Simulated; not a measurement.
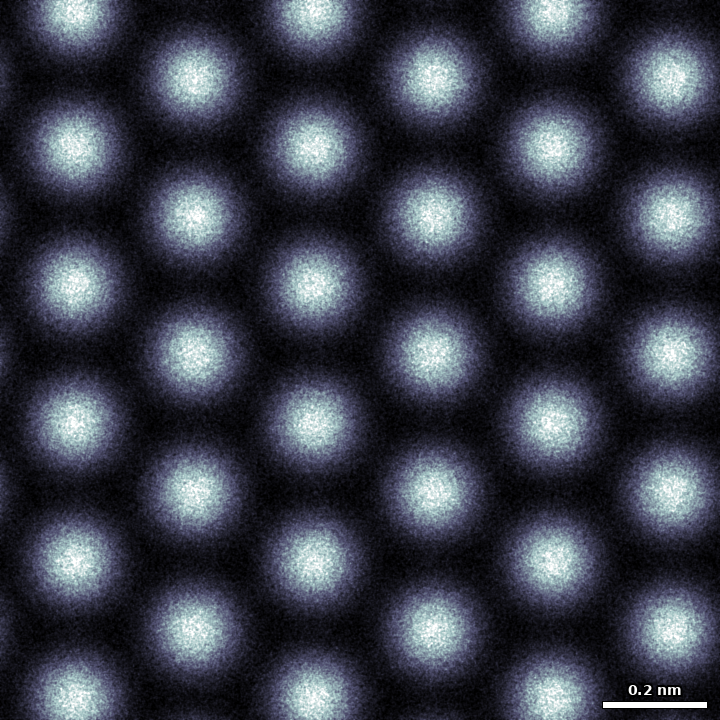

An image along [111] of one of the structures below (computed or model cells, partly hypothetical, each in its standard cell). Simulation: incoherent imaging, intensity Z^1.7 per atom, probe width 1.27 Å, thin sample. Shot noise was added.

A. Ta
Space group Pm-3n (No. 223). a = 5.252 Å, b = 5.252 Å, c = 5.252 Å, α = 90.00°, β = 90.00°, γ = 90.00°
```tsv
atom	site	symmetry	x	y	z
Ta	2a	m-3.	0.0000	0.0000	0.0000
Ta	6c	-4m.2	0.2500	0.0000	0.5000
```

B. Rh
Space group Fm-3m (No. 225). a = 3.847 Å, b = 3.847 Å, c = 3.847 Å, α = 90.00°, β = 90.00°, γ = 90.00°
```csv
atom,site,symmetry,x,y,z
Rh,4a,m-3m,0.0000,0.0000,0.0000
```

C. Ta
Space group P6/mmm (No. 191). a = 4.922 Å, b = 4.922 Å, c = 2.754 Å, α = 90.00°, β = 90.00°, γ = 120.00°
```
atom  site  symmetry       x       y       z
  Ta    1a     6/mmm  0.0000  0.0000  0.0000
  Ta    2d      -6m2  0.3333  0.6667  0.5000
```

D. Ta
Space group Im-3m (No. 229). a = 3.284 Å, b = 3.284 Å, c = 3.284 Å, α = 90.00°, β = 90.00°, γ = 90.00°
```tsv
atom	site	symmetry	x	y	z
Ta	2a	m-3m	0.0000	0.0000	0.0000
```

Which structure was imaged?

Answer. D, Ta. Along [111] the projected cells are A 4.29 × 4.29 Å, 120°; B 1.57 × 1.57 Å, 120°; C 2.40 × 4.43 Å, 106°; D 2.68 × 2.68 Å, 120°. The image repeats as D does.

Structure D: the end point of a relaxation with DFT, PBEsol, plane waves (420 eV) with PAW, scalar-relativistic.

Timing: 4 timed runs behind this needed 4.1 to 7.5 s of wall time each, on 1 to 4 threads of Arm Neoverse V2 or Intel Xeon 6975P-C (Granite Rapids), where recorded. Some hosts were shared, and the program was a development build.
